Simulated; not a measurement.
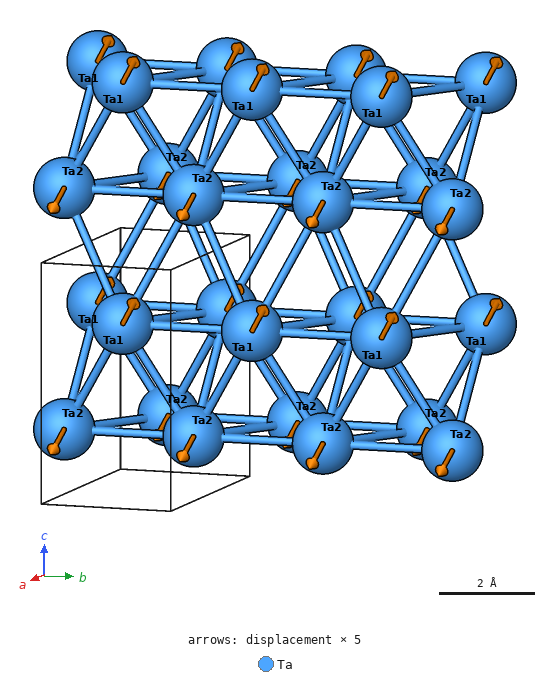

A relaxation of crystalline Ta (set up in P-1). The starting structure is drawn; orange arrows show the displacements (the part carried along by the change of the cell is left out), magnified 5 times.

The picture is a ball-and-stick view of the conventional cell (2 times the calculation's cell), repeated 1 × 3 × 2 with one cell outlined, seen slightly off an axis. Lengths and directions refer to the drawn axes.

The run lets cell and atoms move, from this start: atom 2 moved 0.45 A.

These are results of an electronic-structure code, Kohn-Sham DFT of a periodic cell, PBE, built-in PAW, not measurements.

Input
```yaml
crystal:
  lattice:
    - [2.90037207, 0.0, 0.0]
    - [-1.45018604, 2.5117959, 0.0]
    - [0.0, 0.0, 5.166274]
  atoms:
    - { symbol: Ta, position: [0.58500635, 0.29443166, 0.73213135] }
    - { symbol: Ta, position: [0.41499365, 0.70556834, 0.26786865] }
hamiltonian:
  xc: pbe
  pseudopotentials: { kind: paw }
kpoints:
  mp_grid: { grid: [11, 11, 5] }
scf:
  occupations: { method: fermi_dirac, width: 0.05 }
output:
  forces: true
  stress: true
  eigenvalues: true
relax:
  f_tol: 0.01
  max_steps: 40
  cell: { stress_tol: 0.05, p_target: 5.0 }
```

Run as
```bash
dft run input.yaml --threads 2 --pin off --max-ram 5632MiB --backend cpu --events-out ev --progress --plain --runs-dir out
```

**What happened in the run?**

The largest moves relative to the cell, 0.21 Å, are those of Ta1 and Ta2. Ta1 goes along [−2 0 1]. The drawn cell changes as follows: a 5.024 → 4.654 Å (−7.4 %), b 2.900 → 3.294 Å (+13.6 %), c 5.166 → 4.651 Å (−10.0 %); the volume changes by −5.3 %. Near-neighbour distances that change, for instance: Ta1–Ta2 4.037 → 3.290 Å, Ta1–Ta2 (another image) 3.793 → 3.290 Å, Ta1–Ta1 2.900 → 3.294 Å, Ta1–Ta2 (another image) 3.159 → 2.850 Å. The space group (tolerance 0.01 Å) goes from P-1 (No. 2) to Im-3m (No. 229). Over 7 accepted moves (9 points after the start) the energy falls by 0.576 eV per cell of the calculation. With the target pressure of 5 GPa, the enthalpy E + pV changes by −0.638 eV per cell of the calculation. The largest force component goes from 1.8 to 0.00012 eV/Å. Pressure: 1.68 GPa at the start and 5.00 GPa at the end. The SCF was repeated twice at an unchanged geometry on a basis and grid sized afresh for the cell, which shifted the energy by 1.7 meV per cell of the calculation at most.

The PBE cell relaxation behind this (2 atoms in its input) took 60 s of wall time on 2 threads of Intel Xeon at 2.7 GHz, with a peak memory of 0.5 GiB. The host was shared, so the time is rough. The program was a development build.
